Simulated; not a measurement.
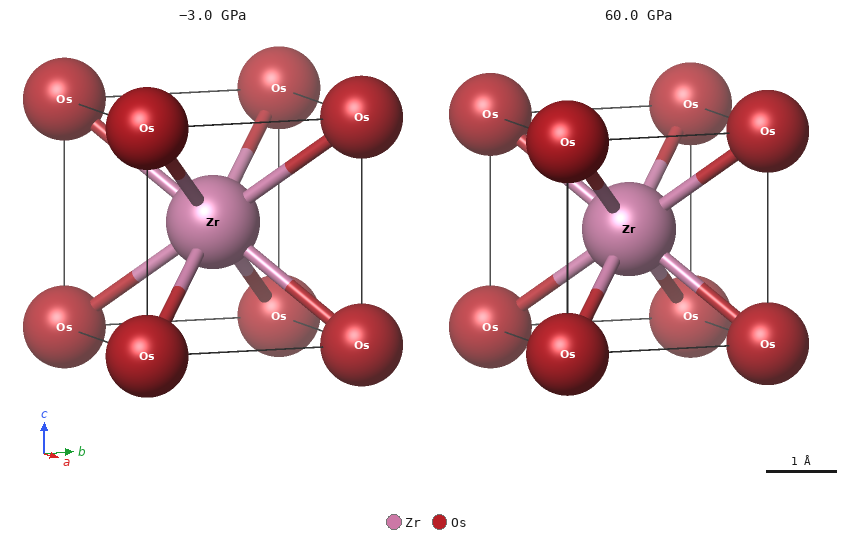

Solid ZrOs (set up in Pm-3m), relaxed (cell and atoms) at several target pressures. The picture shows the first and the last member. The picture is a ball-and-stick view of the cell of the calculation, seen slightly off an axis.

Computed with an electronic-structure code: DFT PBE, scalar-relativistic, plane waves, PAW. (plane-wave cutoff 420 eV; k-point mesh 14 × 14 × 14; occupations gaussian; smearing width 0.1 eV; no spin polarisation; cell and atoms relaxed; force threshold 0.008 eV/Å)

```json
{"pressure (GPa)": "−3.0", "volume (Å³/atom)": "17.941", "a (Å)": "3.298"}
{"pressure (GPa)": "0.0", "volume (Å³/atom)": "17.680", "a (Å)": "3.282"}
{"pressure (GPa)": "3.0", "volume (Å³/atom)": "17.436", "a (Å)": "3.267"}
{"pressure (GPa)": "8.0", "volume (Å³/atom)": "17.066", "a (Å)": "3.244"}
{"pressure (GPa)": "15.0", "volume (Å³/atom)": "16.607", "a (Å)": "3.214"}
{"pressure (GPa)": "30.0", "volume (Å³/atom)": "?", "a (Å)": "?"}
{"pressure (GPa)": "60.0", "volume (Å³/atom)": "14.571", "a (Å)": "3.077"}
```

> Estimate the missing row from the others, and compare with the calculation.

Murnaghan's form V = V₀(1 + B′P/B₀)^(−1/B′), with V₀ = 17.680 Å³ from the row at zero pressure, fits the other rows with B₀ = 212 GPa and B′ = 3.71 (largest miss 0.004 Å³). At 30.0 GPa it gives 17.680 × (1 + 3.71 × 30.0/212)^(−1/3.71) = 15.779 Å³ per atom. The calculation gives 15.785 Å³/atom (a = 3.160 Å). The estimate is 0.006 Å³/atom too low. From the first member to the last: Zr–Zr 3.298 → 3.077 Å, Os–Zr 2.856 → 2.665 Å.

The whole series:

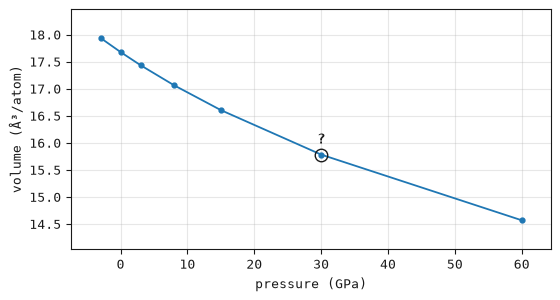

Time and hardware: 7 of the runs behind this (inputs of 2 atoms) took 4.1 to 21 s of wall time each (median 9.8 s), on one thread of Arm Neoverse V1 (where recorded). Of these: PBE cell relaxation, 21 s. Launch command of the longest: `dft run input.yaml --threads 1 --pin off --max-ram 2560MiB --backend cpu --events-out ev --progress --plain --runs-dir out`. Some hosts were shared, and the program was a development build.
